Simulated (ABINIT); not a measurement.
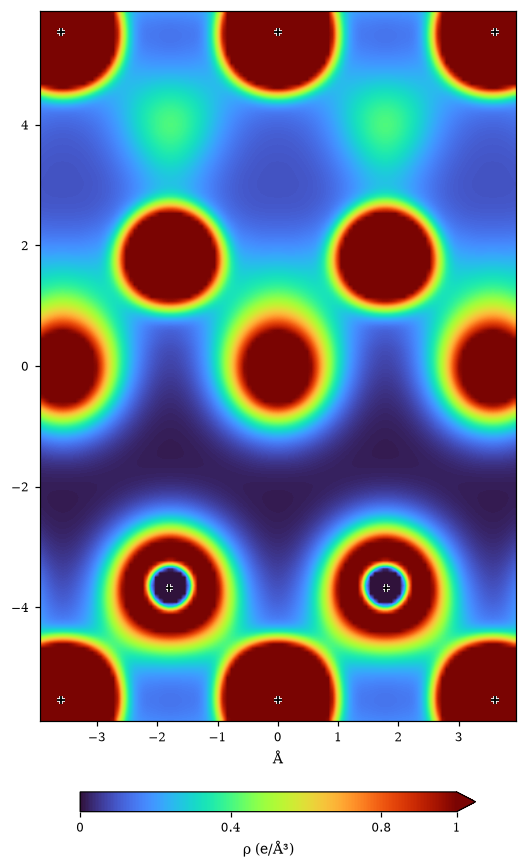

The valence electron density on a plane through atoms (crosses mark nuclei in the plane).

All numbers below come from ABINIT, Kohn-Sham DFT of a periodic cell, PBEsol, JTH PAW PBE v2.0.

Candidates:
A. HgI₂, a = 4.40 Å, b = 4.40 Å, c = 13.94 Å, α = 90.00°, β = 90.00°, γ = 114.85°. Space group P1; not relaxed (largest force 1.0 eV/Å).
B. HfS₃, a = 5.13 Å, b = 3.60 Å, c = 9.17 Å, α = 90.00°, β = 97.56°, γ = 90.00°. Space group P2₁/m; a cell that goes back to a database of computed crystals (as listed there, or changed since), not necessarily the ambient phase; not relaxed (largest force 0.3 eV/Å).

> Which system is this?

Candidate B: HfS₃ on the (101) plane of the conventional cell, which holds Hf and S. Hf–S (2.59 Å): the density is about 0.41 e/Å³ at the midpoint.

Wall-clock times: PBEsol single point (6 atoms), 3.7 min on 4 MPI ranks of Arm Neoverse V2; PBEsol band structure (8 atoms), 31 min on one thread of Arm Neoverse V1. Each time covers all that its run computed. The hosts were shared with other jobs.
